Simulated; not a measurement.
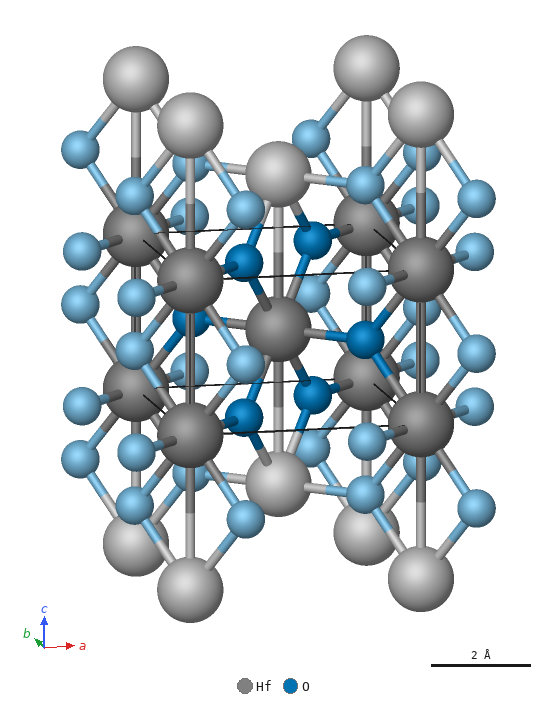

Figure: ball-and-stick view slightly off an axis. Atoms at the boundary of the conventional unit cell (the box) are drawn once for each face, edge or corner they touch. Bonded neighbours in the next cells are drawn too, in fainter colours.

HfO2, space group P4_2/mnm (No. 136), a = 4.83 Å, b = 4.83 Å, c = 3.22 Å, α = 90.00°, β = 90.00°, γ = 90.00°.

All computed values are from DFT, r2SCAN+rVV10, plane waves, PAW. Settings: a basis cut at 500 eV, the zone sampled with 6×6×8 points, Fermi-Dirac smearing of 0.03 eV, no spin polarisation.

Predict the gap.

An insulator at this level, with a gap of 4.53 eV, direct.

What is the pressure at this volume?

The computed pressure is 0.0 GPa, close to zero.

It goes back to a structure listed in the Materials Project. Earlier steps of the study may have refined or changed the cell and positions. The program was used for an electronic-structure calculation on it.

Timing: the r2SCAN+rVV10 single point behind this (6 atoms in its input) took 22 s (wall time) on 2 threads of Intel Xeon Platinum 8259CL (Skylake/Cascade Lake), with a peak memory of 0.72 GiB. The host was shared, so the time is rough. The program was a development build.
